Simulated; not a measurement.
# Single-point calculation, with input and output: GeSe (part 2 of 2)

GeSe (slab, 12 atoms in the cell); DFT PBE+D3(BJ), scalar-relativistic, plane waves, PAW, no spin polarisation; cutoff 420 eV, 7×6×1 k-mesh, Gaussian smearing of 0.05 eV. The structure derives from an entry of the Crystallography Open Database.

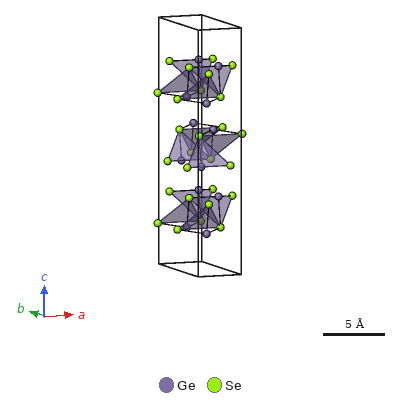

The input geometry (polyhedral view of the 1 × 2 repeat of the cell, with the vacuum cut short, seen slightly off an axis; polyhedra are completed across the faces of the cell).

Output, continued
```
  k-point 1: bands = ["-44.7780", "-44.7778", "-44.7768", "-44.7765", "-44.7632", "-44.7631", "-44.7621", "-44.7620", "-44.7430", "-44.7428", "-44.7402", "-44.7400", "-44.7292", "-44.7290", "-44.7290", "-44.7288", "-44.7253", "-44.7252", "-44.7147", "-44.7147", "-44.6727", "-44.6726", "-44.6714", "-44.6713", "-44.6297", "-44.6297", "-44.6262", "-44.6262", "-44.6127", "-44.6126", "-21.7888", "-21.7861", "-21.7853", "-21.7849", "-21.7600", "-21.7561", "-21.7533", "-21.7525", "-21.7525", "-21.7524", "-21.7491", "-21.7471", "-21.7383", "-21.7360", "-21.7225", "-21.7225", "-21.7177", "-21.7176", "-21.7167", "-21.7166", "-21.7106", "-21.7105", "-21.7012", "-21.7012", "-21.6883", "-21.6882", "-21.6780", "-21.6779", "-21.6679", "-21.6678", "-11.3778", "-11.2147", "-11.0922", "-10.1361", "-9.9085", "-9.7723", "-5.4675", "-5.1576", "-4.8445", "-3.7029", "-3.4094", "-3.2289", "-2.0062", "-1.2847", "-0.5060", "-0.3716", "-0.2877", "-0.1070", "-0.0266", "0.0457", "0.0848", "0.9328", "1.1880", "1.3150", "1.3538", "1.4148", "1.7728", "1.8163", "2.2151", "2.4528", "3.8230", "4.6990", "5.0408", "5.2452", "5.4326", "5.4805", "5.6226", "5.6762", "5.8197", "6.1123", "6.1507", "6.4457", "7.2286", "7.2290", "7.3728", "7.6476", "7.6562", "7.9152"]
  k-point 2: bands = ["-44.7779", "-44.7779", "-44.7767", "-44.7766", "-44.7632", "-44.7631", "-44.7621", "-44.7620", "-44.7429", "-44.7428", "-44.7401", "-44.7401", "-44.7291", "-44.7290", "-44.7290", "-44.7289", "-44.7253", "-44.7252", "-44.7147", "-44.7147", "-44.6727", "-44.6726", "-44.6714", "-44.6713", "-44.6297", "-44.6297", "-44.6262", "-44.6262", "-44.6127", "-44.6126", "-21.7880", "-21.7862", "-21.7859", "-21.7855", "-21.7583", "-21.7561", "-21.7530", "-21.7528", "-21.7528", "-21.7526", "-21.7487", "-21.7476", "-21.7380", "-21.7366", "-21.7215", "-21.7215", "-21.7178", "-21.7177", "-21.7172", "-21.7171", "-21.7105", "-21.7104", "-21.7013", "-21.7013", "-21.6876", "-21.6875", "-21.6781", "-21.6780", "-21.6680", "-21.6680", "-11.0436", "-10.8913", "-10.7670", "-10.2372", "-10.0567", "-9.9611", "-5.8724", "-5.5211", "-5.0839", "-4.7758", "-4.3881", "-4.1130", "-1.4818", "-0.6901", "0.0453", "0.1267", "0.2384", "0.2899", "0.4320", "0.7167", "0.8583", "0.9684", "1.1583", "1.2634", "1.3226", "1.5141", "1.9222", "2.3439", "2.5578", "2.7039", "3.9591", "4.2132", "4.3758", "4.4457", "5.0560", "5.0637", "5.1195", "5.3631", "5.6385", "5.6671", "5.8177", "6.0975", "6.5293", "6.5383", "6.5726", "6.8202", "7.4311", "7.9183"]
  k-point 15: bands = ["-44.7780", "-44.7780", "-44.7763", "-44.7763", "-44.7633", "-44.7633", "-44.7617", "-44.7617", "-44.7428", "-44.7428", "-44.7402", "-44.7402", "-44.7290", "-44.7289", "-44.7289", "-44.7289", "-44.7253", "-44.7253", "-44.7146", "-44.7145", "-44.6728", "-44.6727", "-44.6710", "-44.6710", "-44.6297", "-44.6296", "-44.6263", "-44.6263", "-44.6126", "-44.6125", "-21.7913", "-21.7913", "-21.7805", "-21.7805", "-21.7584", "-21.7584", "-21.7560", "-21.7560", "-21.7506", "-21.7506", "-21.7470", "-21.7470", "-21.7356", "-21.7356", "-21.7233", "-21.7233", "-21.7189", "-21.7189", "-21.7154", "-21.7154", "-21.7103", "-21.7103", "-21.6988", "-21.6988", "-21.6866", "-21.6866", "-21.6809", "-21.6808", "-21.6658", "-21.6658", "-9.9900", "-9.9900", "-9.8862", "-9.8862", "-9.8250", "-9.8249", "-5.2143", "-5.2143", "-4.9708", "-4.9708", "-4.8971", "-4.8971", "-2.1829", "-2.1829", "-1.8701", "-1.8701", "-1.7179", "-1.7179", "-1.0227", "-1.0227", "-0.7718", "-0.7718", "-0.4210", "-0.4210", "0.7883", "0.7883", "1.2646", "1.2646", "1.4484", "1.4484", "5.3538", "5.3538", "5.5746", "5.5747", "6.0956", "6.0956", "7.3866", "7.3867", "7.5184", "7.5184", "7.6226", "7.6226", "8.2074", "8.2074", "8.9232", "8.9232", "9.3676", "9.3676"]
```

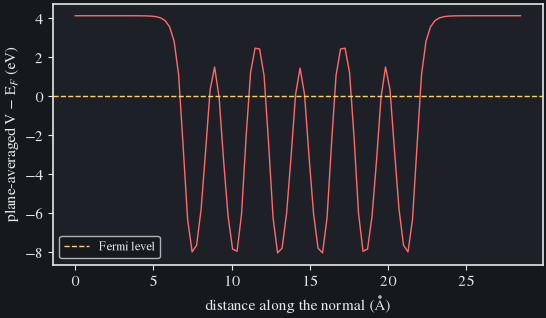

Plane average of the electrostatic potential energy of an electron across the cell, from the Fermi level. The vacuum level lies 4.14 eV above the Fermi level.

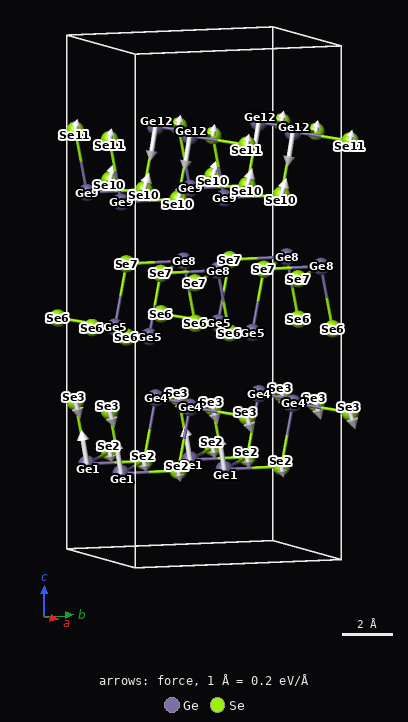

Forces on the atoms as white arrows (ball-and-stick view of the 2 × 2 repeat of the cell, with the vacuum cut short, seen slightly off an axis; bonded neighbours outside the cell are drawn too; atoms are numbered from 1 in the order of the input); the smallest are left out. The largest act on Ge1, Ge12 (0.29 eV/Å); Se3, Se10 (0.15 eV/Å); Se2, Se11 (0.09 eV/Å). The geometry is not a stationary point of this energy.

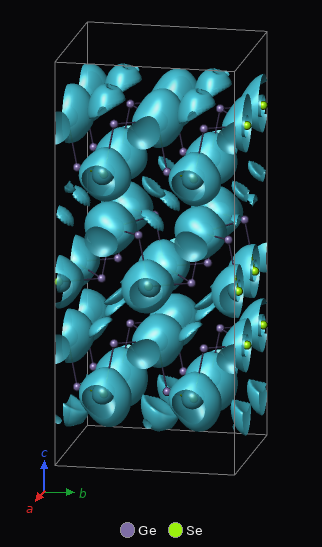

Isosurface of the ELF at 0.65 (cyan), seen slightly off an axis. Only the valence region is drawn (cores and ρ < 0.01 e/Å³ removed). Sticks mark near contacts. Counts are for one cell; the picture repeats the cell along the surface. Along the contacts the grid gives the following. Ge–Se (2.58 Å): the ELF is about 0.70 at the midpoint. The fields are those of the smooth PAW valence density.

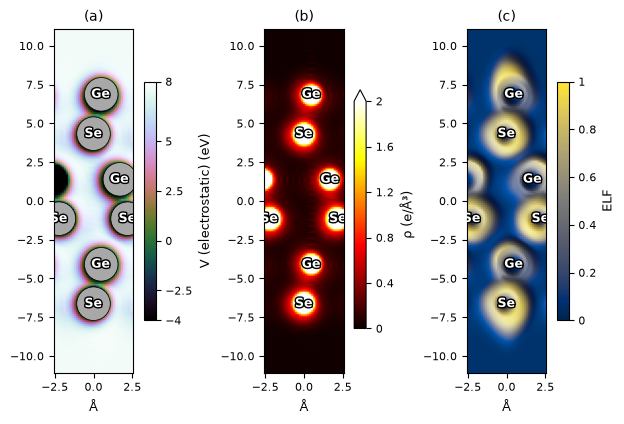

(a) electrostatic potential (local pseudopotential plus Hartree) felt by an electron; (b) valence electron density; (c) ELF on the (100) plane of the calculation cell, a cut from vacuum to vacuum. Grey discs, where drawn, cover atomic cores. Atoms in the plane: Se and Ge. Ge–Se (2.58 Å): the density is about 0.45 e/Å³ at the midpoint, with its minimum of 0.39 e/Å³ about 1.1 Å from Ge; the ELF is about 0.70 at the midpoint. The density dies away to nearly zero in the vacuum.

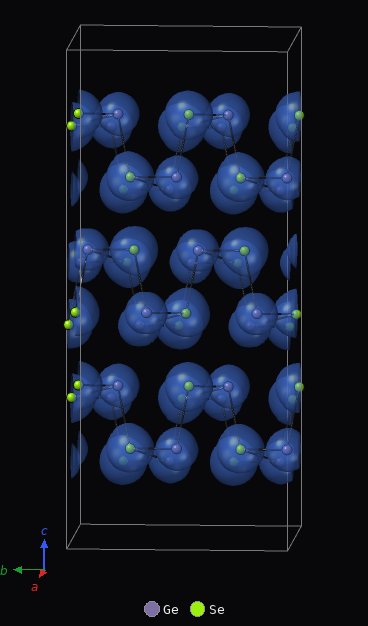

Isosurface of the valence charge density (pseudo) at 0.6 e/Å³ (blue), seen at an oblique angle. Sticks mark near contacts. At this value the density breaks into separate islands; it holds about 75 % of the electrons treated as valence (semicore included). It is pinched off along the Ge–Se (2.58 Å) contacts. On the grid the lowest density along these lines, outside the cores, is 0.39 e/Å³ (Ge–Se, 2.58 Å).

This output came from the following input.

Input file
```yaml
crystal:
  lattice:
    - [3.8765428562, 0.0, 0.0]
    - [0.0, 4.4301027361, 0.0]
    - [0.0, 0.0, 28.7388374655]
  atoms:
    - { symbol: Ge, position: [0.25, 0.1141571918, 0.2609708903] }
    - { symbol: Se, position: [0.75, 0.5020252195, 0.2694103579] }
    - { symbol: Se, position: [0.25, 0.0020252195, 0.3492274609] }
    - { symbol: Ge, position: [0.75, 0.6141571918, 0.3576669284] }
    - { symbol: Ge, position: [0.25, 0.3858428082, 0.451651981] }
    - { symbol: Se, position: [0.75, 0.9979747805, 0.4600914485] }
    - { symbol: Se, position: [0.25, 0.4979747805, 0.5399085515] }
    - { symbol: Ge, position: [0.75, 0.8858428082, 0.548348019] }
    - { symbol: Ge, position: [0.25, 0.1141571918, 0.6423330716] }
    - { symbol: Se, position: [0.75, 0.5020252195, 0.6507725391] }
    - { symbol: Se, position: [0.25, 0.0020252195, 0.7305896421] }
    - { symbol: Ge, position: [0.75, 0.6141571918, 0.7390291097] }
basis:
  ecutwfc: 420
kpoints:
  mp_grid: { grid: [7, 6, 1] }
hamiltonian:
  xc: pbe
  dispersion: d3bj
scf:
  occupations: { method: gaussian, width: 0.05 }
output:
  forces: true
  stress: true
  eigenvalues: true
  write_density: true
  write_potential: true
  elf: true
  volumetric_format: npy
efield:
  axis: 3
  dipole_correction: true
```

Run as:
```bash
dft run input.yaml --threads 1 --pin off --max-ram 2560MiB --backend cpu --events-out ev --progress --plain --runs-dir out
```

Key numbers

```tsv
quantity	value
outcome	converged
electrons treated	180
free energy	−58590.7009 eV
vacuum level above the Fermi level, top face	4.14 eV
vacuum level above the Fermi level, bottom face	4.14 eV
Fermi energy	3.206 eV
gap on the k-point mesh	1.00 eV
work function (upper face)	4.14 eV
largest force (length of the vector)	0.286 eV/Å
hardware	1 thread of Intel Xeon @ 2.50GHz (Skylake/Cascade Lake), 64 GiB of memory available, shared host
wall time	95 s
peak memory	1.1 GiB
```

Remarks

Notes on the run: the exchange-correlation potential is rough where the density is thin.
